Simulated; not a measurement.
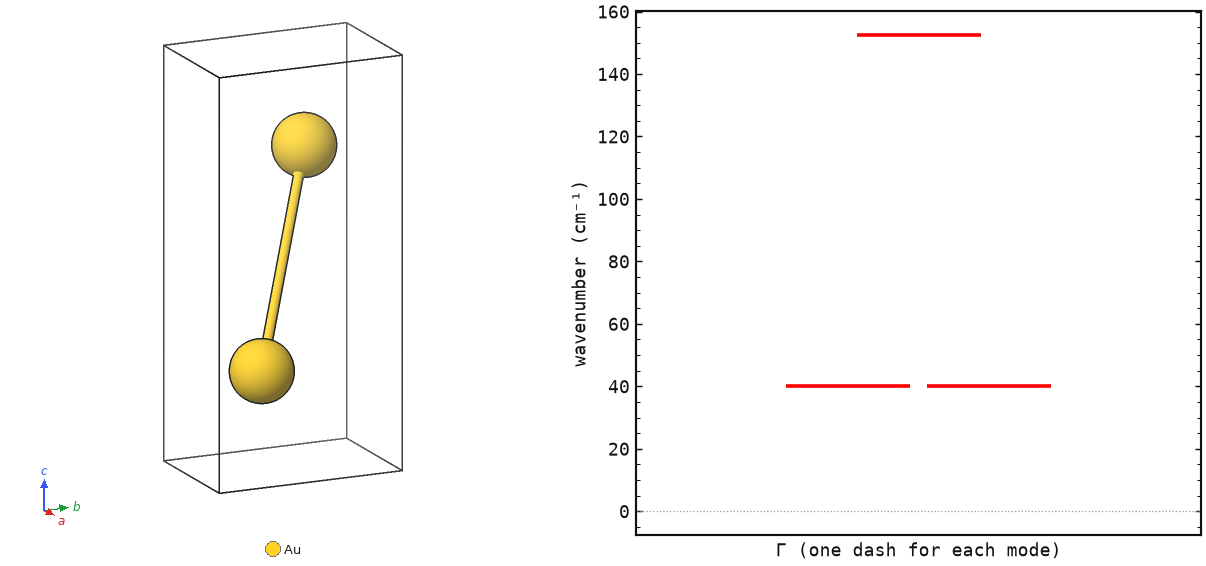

The figure shows the zone-centre optical phonon frequencies (the three acoustic modes are left out) for Au, space group P6_3/mmc (No. 194). The conventional cell is drawn beside the plot.

Structure:
```
CELL_PARAMETERS angstrom
1.41859 -2.45714 0.00000
1.41859 2.45714 0.00000
0.00000 0.00000 4.76101
ATOMIC_POSITIONS crystal
Au 0.66666 0.33334 0.25000
Au 0.33334 0.66666 0.75000
```

How it was computed, with an electronic-structure code: harmonic phonon frequencies at the zone centre with atoms at rest in the given cell, without the long-range term of polar modes, the three translations left out, imaginary frequencies are negative; plane waves with PAW datasets, Γ-centred k mesh. Level: LDA, no spin polarisation.

```
       setting            value
   wave cutoff           420 eV
        k mesh         16×16×10
   occupations      Fermi–Dirac
smearing width          0.15 eV
      pressure            0 GPa
 phonon method  linear response
```

This calculation gives: highest mode 152.5 cm⁻¹ and lowest optical mode 40.0 cm⁻¹.

Now the level changes from LDA to PBEsol, and the cell is that level's own (17.04 against 16.60 Å³/atom). How do these quantities change?

The highest mode falls from 152.5 to 146.4 cm⁻¹ (−4.0 %) and the lowest optical mode hardly changes (40.0 and 40.0 cm⁻¹).

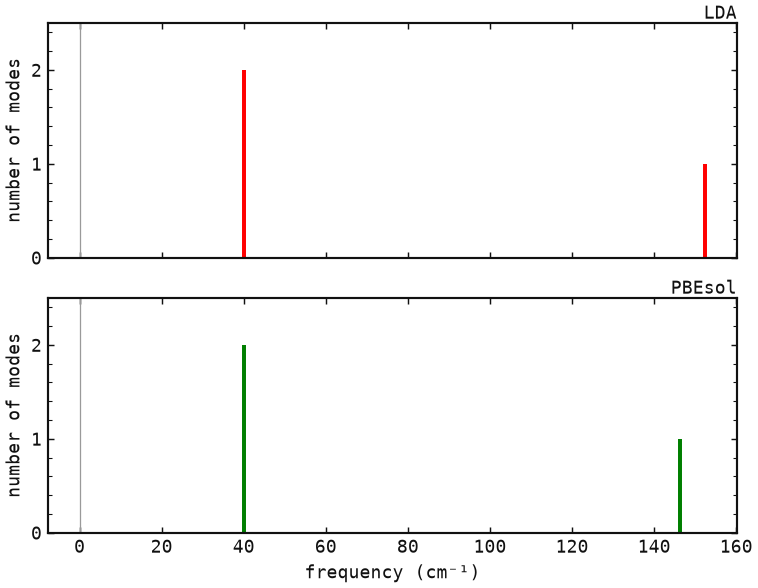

The two results together.

For both, limits of the calculation: metal sensitive to the k mesh.

Wall times: LDA phonon run, 72 s on one thread of Intel Xeon Platinum 8488C (Sapphire Rapids); PBEsol phonon run, 84 s on one thread of AMD EPYC 7R13 (Zen 3). Launch command: `dft run input.yaml --threads 1 --pin off --max-ram 3072MiB --backend cpu --events-out ev --progress --plain --runs-dir out`. Each time covers all that its run computed. The hosts were shared, and the program was a development build.
